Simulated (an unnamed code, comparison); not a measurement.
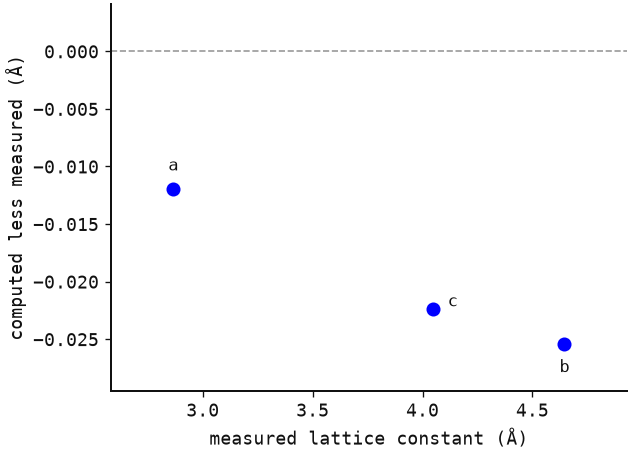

The plot gives the computed comparison of calculated and measured values of the lattice constant for RuB₂ (orthorhombic), space group Pmmn (No. 59). The deviations are plotted against the measured values.

Calculation (unnamed code): density functional and related methods for the ideal system with static nuclei, beside a published experiment.

- method: PBEsol
- wave cutoff: 420 eV
- k mesh: 12x8x10

The measurement: powder XRD, Rietveld; powder.

> How well does the calculation follow the measurement?

The mean deviation, computed less measured, is −0.020 Å and the mean absolute deviation 0.020 Å; every computed value is too low.

Notes kept with the whole set of runs made for this paper; some concern runs or levels that aren't shown here:
- Plain PBE (with or without D3, U or spin-orbit coupling) is not among the levels shown.

Time and hardware: 8 of the runs behind this (unnamed code; inputs of 6 atoms) took 2.1 s to 44 min of wall time each (median 2.8 min), on 2 to 4 threads of Arm Neoverse V2 or Intel Xeon at 2.5 GHz (Skylake/Cascade Lake). The hosts were shared, so the times are rough. The unnamed code was a development build.
